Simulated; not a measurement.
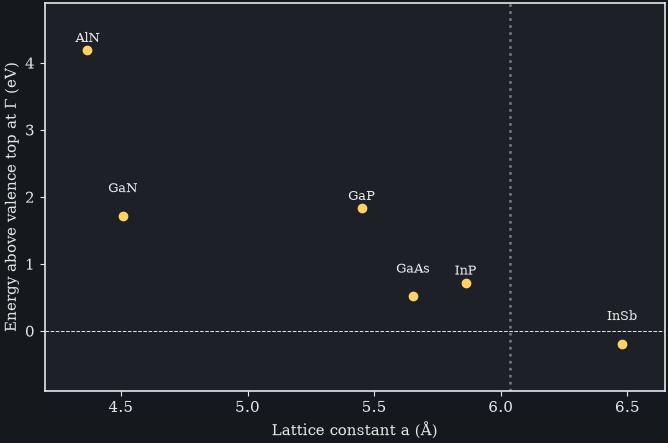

Lowest conduction level at Γ, counted from the valence-band top at Γ, for seven zincblende crystals against the lattice constant, each in its database cell. A negative value at Γ means that the s-like level, then filled, lies under the p-like triplet: the bands are inverted and there is no gap. All by the program with PBE, without spin-orbit coupling, no moments; potentials: built-in PAW (AlN, GaN, GaP, GaAs, InP and InAs); built-in PAW set (InSb).

| compound | a (Å) | k mesh | Γ (eV) | smallest gap found (eV) |
| --- | --- | --- | --- | --- |
| AlN | 4.368 | 10×10×10 | 4.19 | 3.33 |
| GaN | 4.507 | 10×10×10 | 1.72 | 1.72 |
| GaP | 5.451 | 8×8×8 | 1.83 | 1.64 |
| GaAs | 5.654 | 8×8×8 | 0.52 | 0.52 |
| InP | 5.861 | 8×8×8 | 0.72 | 0.72 |
| InSb | 6.478 | 10×10×10 | −0.19 | none |

InAs (a = 6.036 Å, dotted line) is left out. Estimate its value at Γ.

Answer. A straight line through the other values at Γ gives 0.40 eV. The run gives −0.17 eV at Γ, so the line misses by 0.57 eV: a straight line in the lattice constant doesn't capture this level.

Does the value at Γ follow the lattice constant?

Answer. Loosely: it tends to fall by about 1.7 eV per Å (correlation −0.88). More than one element changes from compound to compound, so size isn't the only cause. The lowest value is −0.19 eV (InSb) and the highest 4.19 eV (AlN).

Spin-orbit coupling is left out, which matters for Sb, In and As. LDA, GGA and most meta-GGA functionals understate gaps. The usual form of AlN is wurtzite. The usual form of GaN is wurtzite. GaP: measured GaP has its conduction bottom near X; the order of its valleys hangs on the functional and the volume. Measured InAs has a positive gap at its own volume; this functional understates it. Measured InSb has a positive gap at its own volume; this functional understates it. The cells aren't all at rest for this functional, so they lie at different pressures. In AlN and GaP the smallest gap lies off the points plotted.

Run times: 7 timed runs behind this (inputs of 2 atoms) took 1 to 22 s of wall time each (median 1.6 s), on one thread of Intel Xeon Platinum 8488C (Sapphire Rapids) or Intel Xeon at 2.3 GHz. Launch command of the longest: `dft run input.yaml --threads 1 --pin off --max-ram 2048MiB --backend cpu --events-out ev --progress --plain --runs-dir out`. The hosts were shared with other jobs. The program was a development build.
